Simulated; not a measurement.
## Geometry relaxation, with input and output: BaGdCuTe3 (part 4 of 4)

The same run, continued: BaGdCuTe3 (disordered cell, 18 atoms in the cell); DFT PBE, scalar-relativistic, plane waves, PAW, spin-polarised; cutoff 420 eV, 1×1×1 k-mesh, Gaussian smearing of 0.1 eV, collinear spins. The structure derives from a Materials Project entry. The run did not end well. It belongs to a series of runs on one base structure; here: atoms packed at random, overlaps relaxed.

Geometry of the input (Å; fractional positions):
```
8.5482  0.0000  0.0000
0.0000  8.5482  0.0000
0.0000  0.0000  8.5482
Ba 0.6623  0.9398  0.2505
Ba 0.2925  0.7041  0.4099
Ba 0.0288  0.3459  0.9907
Cu 0.1848  0.0274  0.9079
Cu 0.5899  0.5133  0.5992
Cu 0.3778  0.3453  0.1464
Gd 0.3024  0.0994  0.4611
Gd 0.8918  0.4925  0.3787
Gd 0.6996  0.0312  0.7281
Te 0.2671  0.7230  0.0232
Te 0.0189  0.7703  0.7226
Te 0.7239  0.5588  0.9796
Te 0.3140  0.2792  0.7723
Te 0.9030  0.2679  0.6576
Te 0.9657  0.9835  0.4272
Te 0.5218  0.3505  0.3813
Te 0.9320  0.9846  0.0185
Te 0.4967  0.7974  0.7405
```

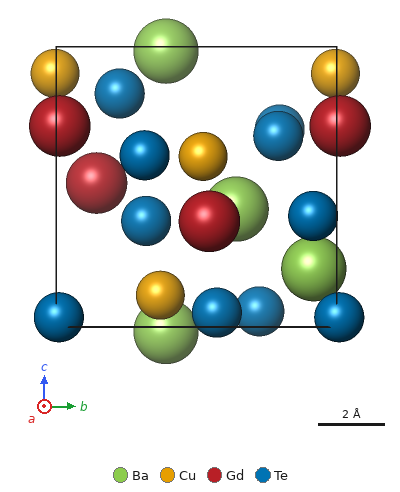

The geometry at step 6 of the log (spheres-only view of the cell of the calculation, along the a axis).

**Output, continued**
```
  k-point 0 ↓: bands = ["-103.6682", "-103.3638", "-103.1926", "-61.1231", "-61.0888", "-60.9614", "-60.8292", "-60.7418", "-60.7084", "-60.6031", "-60.5897", "-60.5693", "-33.6800", "-33.6777", "-33.5752", "-28.3961", "-28.3550", "-28.3359", "-28.3245", "-28.3139", "-28.2913", "-28.1688", "-28.1625", "-28.1606", "-28.1570", "-27.8905", "-27.8878", "-27.8533", "-27.8520", "-27.8504", "-27.8298", "-27.8191", "-27.8148", "-27.8132", "-27.8026", "-27.7907", "-27.7896", "-27.7776", "-27.7731", "-27.7666",
      "-27.7572", "-27.7235", "-27.7207", "-27.7163", "-27.7070", "-27.6273", "-27.6091", "-27.5799", "-27.5197", "-27.5153", "-27.4691", "-27.4504", "-27.4132", "-27.3437", "-27.3359", "-27.0979", "-27.0910", "-27.0788", "-27.0659", "-27.0599", "-19.4284", "-19.2334", "-19.2147", "-12.0749", "-12.0609", "-12.0295", "-12.0096", "-12.0008", "-11.9955", "-11.9636", "-11.9589", "-11.7960", "-4.8450", "-4.7776", "-4.7721", "-4.7239", "-4.6930", "-4.6271", "-4.5539", "-4.5355",
      "-4.5093", "-3.3177", "-2.3101", "-2.1084", "-2.0495", "-2.0417", "-1.9136", "-1.8420", "-1.4311", "-1.2684", "3.7747", "4.1641", "4.4515", "4.6705", "4.8510", "4.9411", "5.3103", "5.3724", "5.4179", "5.5100", "5.5751", "5.6442", "5.7521", "5.7839", "5.8817", "5.8960", "5.9845", "6.0672", "6.0976", "6.1791", "6.2386", "6.2750", "6.3140", "6.3637", "6.5149", "6.6006", "6.6063", "6.7067", "6.7203", "6.7580",
      "6.8840", "7.0306", "7.1304", "7.1601", "7.2475", "7.4156", "7.4837", "7.5670", "7.8175", "8.0549", "8.3543", "9.0062", "9.1279", "9.1603", "9.1628", "9.1880", "9.2016", "9.2133", "9.2287", "9.2325", "9.2446", "9.2625", "9.2835", "9.2887", "9.3023", "9.3133", "9.3158", "9.3274", "9.3602", "9.3666", "9.4019", "9.4309", "9.4618", "9.6030", "9.6917", "9.8847", "10.2104", "10.3580", "10.4947", "10.6800",
      "10.7783", "10.8352", "11.0182", "11.0794", "11.2269", "11.3903", "11.4364", "11.5475", "11.6822", "11.7747", "11.8606", "11.9975", "12.0790", "12.1859", "12.2666", "12.3698", "12.4374", "12.5169", "12.7551", "12.8662", "12.9830", "13.0446", "13.3215", "13.3702", "13.4162"]
End of that report.
Error: geometry relaxation did not converge after 10 steps: max|allowed force component| = 5.11e-1 eV/Å (threshold 3.0e-1). Raise `relax.max_steps` over both its present limit and 10, loosen `relax.f_tol`, or start from a geometry closer to equilibrium. Where this run's directory can be resumed (`checkpoint.write`), a resume goes on for up to `relax.max_steps` more
```

**Trajectory as extended XYZ (Å, eV, eV/Å), 10 frames, from step=1 to step=10**
```
18
Lattice="8.5482 0.0000 0.0000 0.0000 8.5482 0.0000 0.0000 0.0000 8.5482" Properties=species:S:1:pos:R:3:forces:R:3 step=1 energy=-128545.21928
Ba    5.6611    8.0339    2.1411   -1.1339  -0.6969  -0.9304
Ba    2.5003    6.0185    3.5040   -0.3643  -0.9271   0.1598
Ba    0.2458    2.9569    8.4688   -0.0704   0.9469   0.8236
Cu    1.5800    0.2340    7.7607    1.3736  -0.1611  -0.6598
Cu    5.0428    4.3880    5.1220    0.2991   1.0721   1.1042
Cu    3.2299    2.9517    1.2510   -0.5468   0.3014  -1.3616
Gd    2.5847    0.8501    3.9412   -1.0350   0.7766   1.1532
Gd    7.6234    4.2099    3.2375   -0.7888  -0.0637   0.7537
Gd    5.9800    0.2668    6.2239    1.6669   0.7261   0.2674
Te    2.2831    6.1800    0.1979   -0.0394  -0.1805   0.8338
Te    0.1616    6.5844    6.1766   -0.2362   0.2200  -1.0307
Te    6.1879    4.7766    8.3740   -0.3108   0.1262   1.0654
Te    2.6844    2.3865    6.6022    0.9231  -1.1684   0.1834
Te    7.7189    2.2897    5.6214    0.5435   2.6267  -1.7703
Te    8.2549    8.4073    3.6520    0.8892  -1.1543  -0.0636
Te    4.4604    2.9960    3.2592    1.6124  -0.1848   0.0654
Te    7.9667    8.4170    0.1581   -0.9976   0.0966   0.6438
Te    4.2461    6.8165    6.3304   -1.7841  -2.3556  -1.2373
18
Lattice="8.5482 0.0000 0.0000 0.0000 8.5482 0.0000 0.0000 0.0000 8.5482" Properties=species:S:1:pos:R:3:forces:R:3 step=2 energy=-128547.43838
Ba    5.5908    7.9832    2.0847   -0.8784  -0.5806  -0.6106
Ba    2.4718    5.9510    3.5134   -0.3972  -0.8246   0.0563
Ba    0.2450    3.0151    8.5164    0.0152   0.6443   0.2429
Cu    1.6268    0.2098    7.7407    0.7402  -0.2607  -0.4034
Cu    5.0599    4.4276    5.1702    0.2567   0.7696   0.6935
Cu    3.2234    2.9693    1.2041   -0.2359   0.2996  -0.7985
Gd    2.5206    0.9046    4.0126   -0.5701   0.7695   0.8042
Gd    7.5768    4.2315    3.2694   -0.8233   0.4726   0.2616
Gd    6.0732    0.2924    6.2354    0.8613  -0.5511   0.0999
Te    2.2763    6.1685    0.2506   -0.0578  -0.1305   0.6537
Te    0.1484    6.5959    6.1199   -0.3892   0.3963  -0.9330
Te    6.1634    4.7920    8.4466   -0.2223   0.1549   1.1269
Te    2.7566    2.3143    6.6243    0.7146  -0.9160   0.6140
Te    7.7556    2.4507    5.5177    0.1936   1.4652  -0.9149
Te    8.2899    8.3302    3.6332    0.1437  -1.2358  -0.0808
Te    4.5374    2.9942    3.2486    1.1313  -0.3832  -0.1047
Te    7.9428    8.4287    0.1783   -0.3836   0.3580   0.3211
Te    4.1532    6.7050    6.2560   -0.1003  -0.4486  -1.0293
18
Lattice="8.5482 0.0000 0.0000 0.0000 8.5482 0.0000 0.0000 0.0000 8.5482" Properties=species:S:1:pos:R:3:forces:R:3 step=3 energy=-128549.55707
Ba    5.4871    7.9093    2.0120   -0.7770  -0.4664  -0.5142
Ba    2.4215    5.8419    3.5233   -0.3196  -0.7915  -0.0197
Ba    0.2504    3.0914    8.5147   -0.0495   0.6550  -0.0013
Cu    1.6731    0.1589    7.7177    0.2528  -0.4490  -0.1422
Cu    5.0875    4.4885    5.2175    0.2442   0.2476   0.1678
Cu    3.2255    3.0036    1.1541    0.0796   0.3209  -0.4473
Gd    2.4302    0.9966    4.1083   -0.3364   0.7680   0.4296
Gd    7.4829    4.3339    3.3019   -0.7392   1.1392  -0.5466
Gd    6.2024    0.2421    6.2291    0.9586  -0.5595  -0.0423
Te    2.2739    6.1566    0.3129   -0.1193   0.0272   0.5363
Te    0.1046    6.6396    6.0143   -0.2563   0.4046  -0.3766
Te    6.1313    4.8241    8.5826   -0.1492   0.1109   1.0985
Te    2.8661    2.2018    6.7366    0.7754  -0.6165   0.7405
Te    7.7541    2.5887    5.4171    0.1647   0.2053  -0.0143
Te    8.2827    8.1622    3.6030   -0.2124  -0.9374  -0.3295
Te    4.6419    2.9500    3.2324    0.3791  -0.4476  -0.0394
Te    7.9289    8.4873    0.2094   -0.0750   0.3201   0.1662
Te    4.1677    6.6872    6.1351    0.1791   0.0688  -0.6650
18
Lattice="8.5482 0.0000 0.0000 0.0000 8.5482 0.0000 0.0000 0.0000 8.5482" Properties=species:S:1:pos:R:3:forces:R:3 step=4 energy=-128551.07057
Ba    5.3779    7.8516    1.9338   -0.7380  -0.2785  -0.3960
Ba    2.3753    5.7295    3.5323   -0.1794  -0.6737   0.1764
Ba    0.2519    3.1811    8.4983    0.0899   0.4600  -0.1268
Cu    1.6939    0.1041    7.7143    0.0633  -0.4748  -0.0236
Cu    5.1172    4.5093    5.2272    0.1848   0.0003  -0.0340
Cu    3.2477    3.0488    1.1059    0.2242   0.2939  -0.3430
Gd    2.3459    1.0963    4.1721   -0.3124   0.6235   0.3659
Gd    7.3860    4.4685    3.2923   -0.6078   0.9176  -0.4914
Gd    6.3392    0.1734    6.2144    0.7821  -0.3306  -0.1716
Te    2.2578    6.1676    0.3850   -0.1032   0.1113   0.2392
Te    0.0921    6.6804    5.9731    0.0633   0.2334   0.1285
Te    6.0983    4.8425    8.7087   -0.1384   0.1465   0.9796
Te    2.9869    2.1078    6.8523    0.6286  -0.4467   0.7058
Te    7.7756    2.6362    5.3604    0.1791  -0.0236  -0.0540
Te    8.2525    8.0344    3.5386   -0.2713  -0.5482  -0.5439
Te    4.6856    2.8944    3.2238   -0.0966  -0.4561  -0.0169
Te    7.9249    8.5362    0.2413    0.0658   0.2517   0.1101
Te    4.2033    6.7016    6.0485    0.1653   0.1927  -0.5028
18
Lattice="8.5482 0.0000 0.0000 0.0000 8.5482 0.0000 0.0000 0.0000 8.5482" Properties=species:S:1:pos:R:3:forces:R:3 step=5 energy=-128552.29953
Ba    5.2476    7.8262    1.8590   -0.6384  -0.0067  -0.3015
Ba    2.3358    5.6095    3.5662   -0.1456  -0.4961   0.1530
Ba    0.2720    3.2594    8.4641    0.0735   0.3638  -0.1598
Cu    1.7066    0.0384    7.7211   -0.0104  -0.4263  -0.0213
Cu    5.1415    4.5043    5.2199    0.0649  -0.0782  -0.0696
Cu    3.2913    3.1028    1.0457    0.3008   0.2564  -0.2806
Gd    2.2592    1.1852    4.2551   -0.2954   0.3760   0.4562
Gd    7.2805    4.5881    3.2640   -0.4381   0.5156  -0.3206
Gd    6.4758    0.1197    6.1759    0.3788  -0.0263  -0.2177
Te    2.2380    6.1809    0.4283   -0.0552   0.0768   0.1835
Te    0.1313    6.7207    5.9967    0.4416   0.1919   0.0846
Te    6.0680    4.8739    8.8474   -0.0390   0.0354   0.7372
Te    3.1019    2.0179    6.9816    0.4378  -0.3136   0.5031
Te    7.8075    2.6618    5.3048    0.1755   0.0362  -0.2012
Te    8.2136    7.9362    3.4476   -0.1792  -0.4403  -0.2708
Te    4.6700    2.8266    3.2217   -0.2932  -0.4066   0.0192
Te    7.9245    8.5800    0.2660    0.0476   0.1766   0.1440
Te    4.2470    6.7322    5.9572    0.1731   0.1655  -0.4365
18
Lattice="8.5482 0.0000 0.0000 0.0000 8.5482 0.0000 0.0000 0.0000 8.5482" Properties=species:S:1:pos:R:3:forces:R:3 step=6 energy=-128553.28577
Ba    5.0966    7.8497    1.7777   -0.4736   0.2611  -0.1849
Ba    2.2904    5.4830    3.5962   -0.1060  -0.3109   0.1060
Ba    0.3004    3.3439    8.4118    0.0663   0.2470  -0.1374
Cu    1.7138   -0.0382    7.7337   -0.0395  -0.2692  -0.0458
Cu    5.1436    4.4752    5.2011   -0.0472  -0.1055  -0.0465
Cu    3.3663    3.1709    0.9705    0.3202   0.2615  -0.1442
Gd    2.1679    1.2267    4.3906   -0.2163   0.0094   0.5051
Gd    7.1638    4.6671    3.2219   -0.2216   0.2027  -0.0525
Gd    6.5882    0.1061    6.1290    0.0448   0.1249  -0.1490
Te    2.2231    6.1894    0.4783   -0.0014  -0.0366   0.0834
Te    0.2605    6.8091    6.0224    0.5518   0.0691   0.1701
Te    6.0507    4.8946    8.9876   -0.1069  -0.0403   0.2133
Te    3.2092    1.9321    7.1200    0.2455  -0.2171   0.2560
Te    7.8474    2.6920    5.2360    0.1848   0.0615  -0.1604
Te    8.1658    7.8306    3.3859   -0.0344  -0.1933  -0.1467
Te    4.5967    2.7389    3.2339   -0.3311  -0.2861   0.0261
Te    7.9203    8.6261    0.2977    0.0086   0.1658   0.0964
Te    4.3072    6.7669    5.8279    0.1562   0.0566  -0.3903
18
Lattice="8.5482 0.0000 0.0000 0.0000 8.5482 0.0000 0.0000 0.0000 8.5482" Properties=species:S:1:pos:R:3:forces:R:3 step=7 energy=-128553.93804
Ba    4.9661    7.9379    1.7031   -0.2600   0.3615  -0.1342
Ba    2.2401    5.3851    3.6156   -0.0876  -0.1978   0.0300
Ba    0.3351    3.4245    8.3629    0.0243   0.2100  -0.0704
Cu    1.7137   -0.0987    7.7516    0.0022  -0.0459   0.0567
Cu    5.1156    4.4214    5.1838   -0.0648  -0.1368  -0.0012
Cu    3.4574    3.2576    0.9201    0.3516   0.3838  -0.0401
Gd    2.1087    1.1665    4.5671   -0.0811  -0.2773   0.4529
Gd    7.0589    4.7084    3.1949   -0.1278   0.0067   0.2495
Gd    6.6523    0.1226    6.0861    0.0747   0.0318  -0.0520
Te    2.2345    6.1729    0.5022   -0.0149  -0.1165   0.0567
Te    0.4032    6.8763    6.0694    0.2531   0.0100  -0.0771
Te    6.0210    4.9112    9.0410   -0.2415  -0.0862  -0.2239
Te    3.3001    1.8553    7.2437    0.1333  -0.1996   0.1034
Te    7.9034    2.7225    5.1843    0.1737   0.0727  -0.0948
Te    8.1363    7.7580    3.3477    0.1079  -0.0350   0.0409
Te    4.4823    2.6581    3.2638   -0.2870  -0.1585  -0.0259
Te    7.9090    8.6981    0.3200   -0.0018   0.1610   0.0981
Te    4.3743    6.7861    5.6648    0.0455   0.0158  -0.3687
18
Lattice="8.5482 0.0000 0.0000 0.0000 8.5482 0.0000 0.0000 0.0000 8.5482" Properties=species:S:1:pos:R:3:forces:R:3 step=8 energy=-128554.46397
Ba    4.8909    8.0523    1.6438   -0.1565   0.2831  -0.1560
Ba    2.1970    5.3113    3.6197   -0.0651  -0.1939  -0.0047
Ba    0.3607    3.5023    8.3396   -0.0239   0.1638  -0.0576
Cu    1.7029   -0.1246    7.7808   -0.0062   0.0248   0.1640
Cu    5.0792    4.3574    5.1829   -0.0494  -0.1488   0.0714
Cu    3.5589    3.3893    0.8806    0.3858   0.5003  -0.0717
Gd    2.0976    1.0504    4.7236    0.0613  -0.3497   0.3151
Gd    6.9709    4.7201    3.2050   -0.2483  -0.0251   0.1959
Gd    6.7019    0.1221    6.0714    0.0308   0.0298   0.0173
Te    2.2341    6.1535    0.5237    0.0143  -0.0743   0.0445
Te    0.4842    6.8830    6.0693    0.1628  -0.1151  -0.0029
Te    5.9713    4.9159    9.0125   -0.1911  -0.1237  -0.1837
Te    3.3625    1.7915    7.3289    0.1125  -0.1626   0.1606
Te    7.9683    2.7347    5.1604    0.1388   0.0448  -0.0910
Te    8.1482    7.7296    3.3431    0.0968  -0.0039   0.0103
Te    4.3656    2.6061    3.2731   -0.2851  -0.1262  -0.0648
Te    7.9060    8.7774    0.3567   -0.0096   0.1268   0.0311
Te    4.4119    6.7914    5.5071    0.0326   0.1496  -0.3779
18
Lattice="8.5482 0.0000 0.0000 0.0000 8.5482 0.0000 0.0000 0.0000 8.5482" Properties=species:S:1:pos:R:3:forces:R:3 step=9 energy=-128554.90928
Ba    4.8491    8.1359    1.5862   -0.1115   0.1799  -0.1400
Ba    2.1672    5.2479    3.6202   -0.0465  -0.1677   0.0361
Ba    0.3688    3.5564    8.3255   -0.0196   0.0985  -0.1181
Cu    1.6941   -0.1294    7.8316   -0.0492  -0.0046   0.1537
Cu    5.0488    4.3115    5.2099   -0.0754  -0.1224   0.1493
Cu    3.6650    3.5469    0.8373    0.1833   0.3580  -0.0401
Gd    2.1153    0.9372    4.8301    0.1811  -0.3059   0.1698
Gd    6.8784    4.7225    3.2310   -0.3821   0.0454   0.1533
Gd    6.7292    0.1260    6.0708    0.1187   0.0174  -0.0244
Te    2.2396    6.1396    0.5393    0.0420  -0.0569   0.0624
Te    0.5320    6.8577    6.0805    0.0611  -0.1086   0.0604
Te    5.9321    4.8929    8.9812    0.1042   0.0041  -0.1560
Te    3.4040    1.7451    7.3989    0.1177  -0.0863   0.1743
Te    8.0204    2.7359    5.1350    0.1216   0.0213  -0.0890
Te    8.1664    7.7130    3.3453    0.0804  -0.0538   0.0524
Te    4.2696    2.5680    3.2558   -0.3127  -0.0933  -0.0570
Te    7.9020    8.8240    0.3744   -0.0219   0.1201   0.0548
Te    4.4299    6.8327    5.3693    0.0084   0.1558  -0.4411
18
Lattice="8.5482 0.0000 0.0000 0.0000 8.5482 0.0000 0.0000 0.0000 8.5482" Properties=species:S:1:pos:R:3:forces:R:3 step=10 energy=-128555.35352
Ba    4.8145    8.2054    1.5294   -0.0661   0.0590  -0.0838
Ba    2.1335    5.1839    3.6389   -0.0966  -0.1320   0.0736
Ba    0.3776    3.5919    8.2765    0.0547  -0.0021  -0.1438
Cu    1.6752   -0.1381    7.8882   -0.0517   0.0245   0.1242
Cu    4.9958    4.2653    5.2826   -0.0919  -0.1718   0.3095
Cu    3.7431    3.6921    0.8099   -0.0503   0.1393   0.0432
Gd    2.1652    0.8158    4.9082    0.2319  -0.1656   0.0280
Gd    6.7301    4.7431    3.2836   -0.5111   0.1545   0.0222
Gd    6.7724    0.1322    6.0630    0.1155   0.1088  -0.0376
Te    2.2542    6.1185    0.5660    0.0914  -0.0142   0.0910
Te    0.5600    6.8186    6.1115    0.0185  -0.1495   0.1006
Te    5.9793    4.9042    8.9309    0.2395   0.1100   0.0025
Te    3.4467    1.7127    7.4647    0.0532  -0.0853   0.0434
Te    8.0758    2.7349    5.0888    0.0751  -0.0264  -0.1078
Te    8.1931    7.6839    3.3619    0.0849  -0.1127   0.0472
Te    4.1513    2.5405    3.2327   -0.2070  -0.0303  -0.1566
Te    7.8923    8.8704    0.4028    0.0370   0.0990   0.0484
Te    4.4521    6.8884    5.1824    0.0728   0.1950  -0.4042
```

Timing: a run of the PBE relaxation behind this (18 atoms in its input) lasted 82 s of wall time on 8 threads of Arm Neoverse V1, with a peak memory of 1.2 GiB. Launch command: `dft run input.yaml --threads 8 --pin off --max-ram 14336MiB --backend cpu --events-out ev --progress --plain --runs-dir out`. The host was shared, and the program was a development build.
